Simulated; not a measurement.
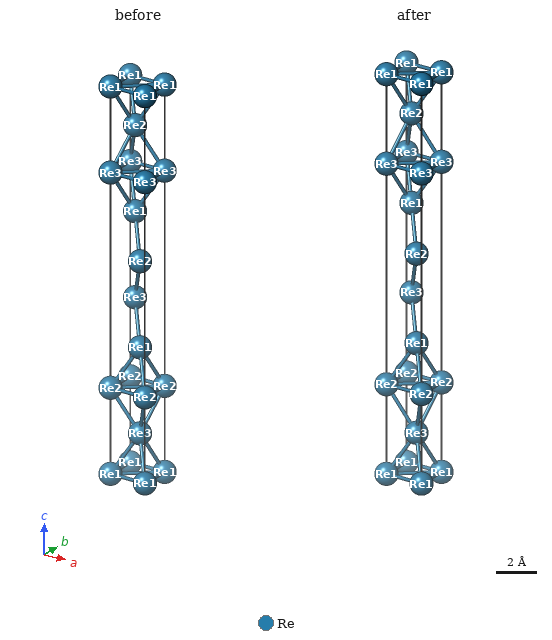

Left: a symmetric starting cell of Re. Right: the same structure after one change, at the same scale. The picture is a ball-and-stick view of the conventional cell (3 times the calculation's cell), seen slightly off an axis. Lengths and directions refer to the drawn axes.

These are results of an electronic-structure code, DFT PBEsol, scalar-relativistic, plane waves, PAW, not measurements. (plane-wave cutoff 420 eV; k-point mesh 18 × 18 × 18; occupations gaussian; smearing width 0.1 eV; no spin polarisation)

**What distinguishes the right structure from the left one?**

The cell is strained by +3.2 % along c and +1.7 % across it (volume +6.7 %) and atoms are displaced by 0.04 Å relative to the cell: Re3 0.04 Å along −c. No relaxation follows. The starting cell wasn't computed here and needn't be at equilibrium, so the pressure needn't be due to the change alone.

**How do the computed properties respond?**

The pressure is −26.2 GPa (not all of it need come from the change, since the unchanged cell can be under pressure at this level too). The principal stresses (compression positive) are −30.3 GPa along c and −24.1 GPa across it. The largest forces, 0.42 eV/Å, act on Re2 and Re3; on Re2 it points along −c. The forces point straight back along the displacements (cosine −1.00). Near-neighbour distances before and after: Re–Re 2.746 → 2.789 to 2.880 Å, Re–Re 2.768 → 2.814 Å. The space group stays R-3m (No. 166).

The PBEsol single point behind this (3 atoms in its input) took 26 s (wall time) on one thread (processor not recorded). Command: `dft run input.yaml --threads 1 --pin off --max-ram 1331MiB --backend cpu --events-out ev --progress --plain --runs-dir out`. The program was a development build.
